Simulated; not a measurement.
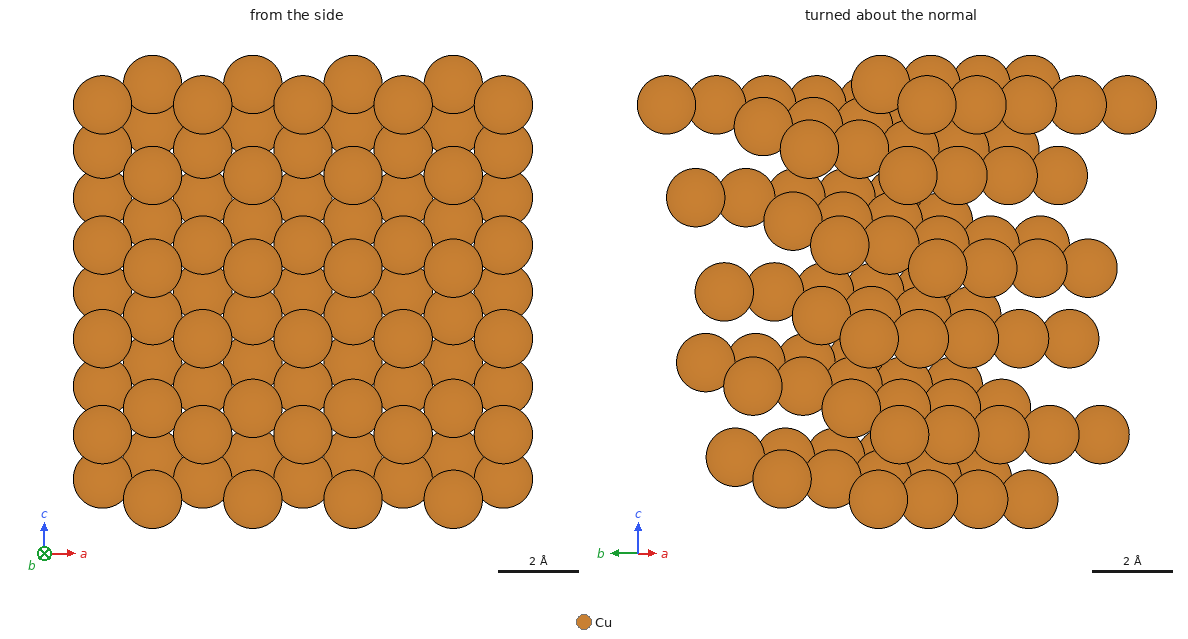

A spheres-only picture of a periodic slab, seen from the side and turned about the normal. The surface normal points up in side views; the vacuum is left out. 4×1 cells are drawn in the plane, with atoms at the edges repeated.

The cell holds 19 Cu. The slab was cut from bulk Cu (Fm-3m).

**Read the thickness off the scale bar.**

About 10 Å from the lowest to the highest atom.

**Index the surface.**

(2 2 1).

Results below were computed with DFT PBEsol, scalar-relativistic, plane waves, PAW; the settings were a kinetic-energy cutoff of 420 eV, k-grid 14×5×1, Gaussian smearing of 0.1 eV, no spin polarisation.

**Predict the work functions of both surfaces.**

4.66 eV on both faces.

The cell started as a structure as deposited in the Crystallography Open Database, from which, or from its relaxed cell, a slab was cut. The atoms were relaxed in a fixed cell with DFT PBEsol, scalar-relativistic, plane waves, PAW.

The PBEsol relaxation behind this (19 atoms in its input) took 5.8 min of wall time on 4 threads of Intel Xeon 6975P-C (Granite Rapids), with a peak memory of 3.3 GiB. The host was shared, so the time is rough. The program was a development build.
